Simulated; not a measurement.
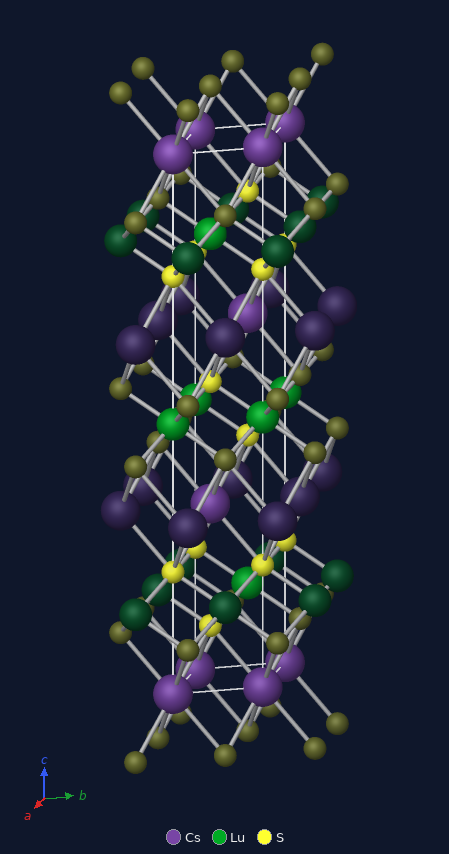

View slightly off an axis, drawn as a ball-and-stick model. The lines enclose the conventional unit cell; boundary atoms appear with their images. Every bond is drawn to its end, so some atoms lie outside the box, in fainter colours.

CsLuS₂, space group R-3m (No. 166), a = 4.011 Å, b = 4.011 Å, c = 24.101 Å, α = 90.00°, β = 90.00°, γ = 120.00°. The structure comes from a structure listed in the Materials Project. The cell was then strained or its atoms displaced on purpose. It went into a calculation with the program.

This one geometry was computed with an electronic-structure code (DFT, plane waves, PAW) at three levels of theory: PBE, r2SCAN and HSE06. It was relaxed with r2SCAN and then strained.

How does the band gap change with the level of theory?

PBE: a gap of 2.08 eV, indirect; r2SCAN: a gap of 2.45 eV, indirect; HSE06: a gap of 3.04 eV, indirect.

Collect the results in a table.

| level | cutoff (eV) | k-mesh of the run's cell | gap (eV) | pressure (GPa) |
| --- | --- | --- | --- | --- |
| PBE | 420 | 8×8×8 | 2.08 | 0.5 |
| r2SCAN | 500 | 8×8×8 | 2.45 | -0.3 |
| HSE06 | 420 | 6×6×6 | 3.04 | 0.2 |

Gaps are taken on the k-mesh or band path of each run.

Wall-clock times with 4 atoms in the input: PBE single point, 6.9 s; r2SCAN single point, 14 s; HSE06 single point, 4.7 min. They ran on 4 threads of Arm Neoverse V1. The times give a sense of scale, and aren't a controlled comparison. The hosts were shared, and the program was a development build.
